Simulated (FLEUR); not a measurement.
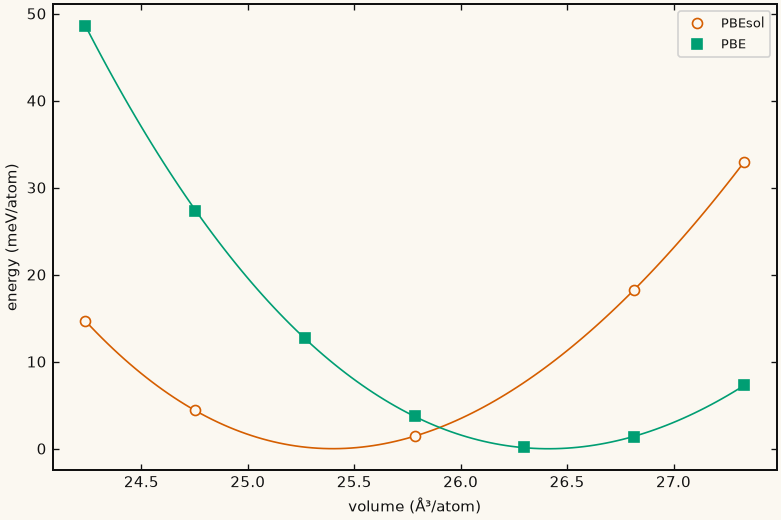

The figure shows the energy against volume, with one curve for each functional, for ZrSe₂ (space group P-3m1).

Calculation (FLEUR MaX-R8.1 (later development tree)): all-electron LAPW DFT, no spin polarisation; energies at scaled volumes of the given cell, shape and fractions fixed, counted from the fit's minimum, third-order Birch-Murnaghan fit. All runs: no spin polarisation.

```tsv
setting	value
k mesh	8×8×5
occupations	Fermi–Dirac
smearing width	0.05 eV
potentials	all electron
```

Give the values behind the plot as a table.

PBEsol:
```tsv
volume (Å³/atom)	energy (meV/atom)
24.24	14.69
24.75	4.40
25.78	1.43
26.82	18.28
27.33	32.92
```

PBE:
```tsv
volume (Å³/atom)	energy (meV/atom)
24.24	48.63
24.75	27.36
25.27	12.70
25.78	3.74
26.30	0.17
26.82	1.33
27.33	7.31
```

Note: the atomic fractions, and in a volume scan the shape, are frozen while scaling, which makes layered, chain and framework solids too stiff.
